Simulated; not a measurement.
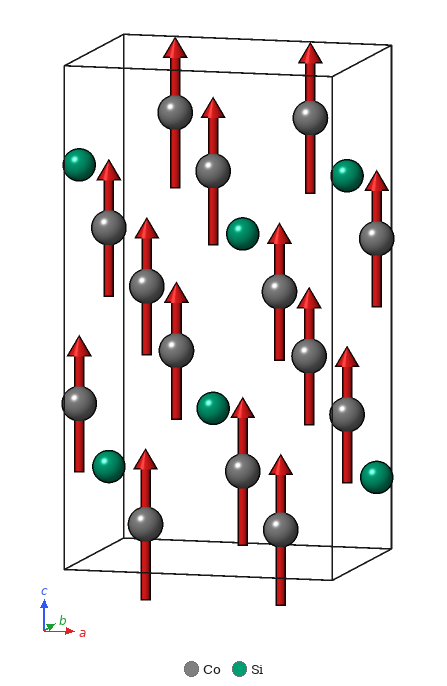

Shown here is a spheres-only view of the crystal, taken slightly off an axis. The simulation cell is drawn as a box. Arrows are the site magnetic moments above 0.25 μB (those induced on non-metal atoms are left out); longer means larger, and red and blue are up and down (without spin-orbit coupling the axis itself is arbitrary).

This is the state reached for Co3Si. Results below were computed with DFT PBE, scalar-relativistic, plane waves, PAW; the settings were an energy cutoff of 420 eV, k-grid 8×10×5, Gaussian smearing of 0.15 eV, collinear spins.

Characterise the magnetic order.

Ferromagnetic (within this cell). Site moments: 12 Co +0.9 to +1.3 μB. The net spin moment of the whole cell is 12.2 μB, including what lies between the atoms and on sites without an arrow.

The model was built from a structure listed in the Materials Project. The crystal was then opened or pressed together across a cut. An electronic-structure calculation with the program was run on it.

At this level of theory the cell isn't at rest (stretched, at -6 GPa and force components up to 1.0 eV/Å), so its distances can differ from those at equilibrium, the more so the softer the solid, and its magnetic state may change on relaxation.

Cost: the PBE single point behind this (16 atoms in its input) took 2.5 min (wall time) on 2 threads of AMD EPYC 9R45 (Zen 5), with a peak memory of 3 GiB. Launch command: `dft run input.yaml --threads 2 --pin off --max-ram 5120MiB --backend cpu --events-out ev --progress --plain --runs-dir out`. The host was shared, and the program was a development build.
